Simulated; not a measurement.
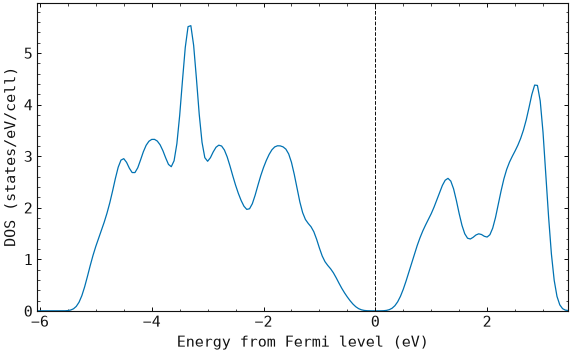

Describe the figure.

Density of states of ZrSeS, space group P3m1, 3 atoms in the cell. DFT, r2SCAN+rVV10, plane waves, PAW, no spin polarisation, 12×12×6 k mesh, 500 eV cutoff, Fermi-Dirac smearing of 0.03 eV. Energies are counted from the Fermi level. The curve is built from the levels of the k mesh with Gaussians 0.3 eV wide, which also blur the band edges.

There is a gap; over the k points computed it is 0.91 eV (indirect; the smallest direct gap is 1.56 eV). The upper group of valence states starts about 4.8 eV under the valence-band top (which lies at −0.5 eV on this axis), with a gap beneath it; it holds about 12 electrons a cell. Within the window shown, the tallest peak of the filled states lies 2.8 eV under the valence-band top, at about 5.5 states per eV and cell.

Cost: the r2SCAN+rVV10 single point behind this (3 atoms in its input) took 43 s on 2 threads of AMD EPYC (Zen 3). The host was shared, and the program was a development build.
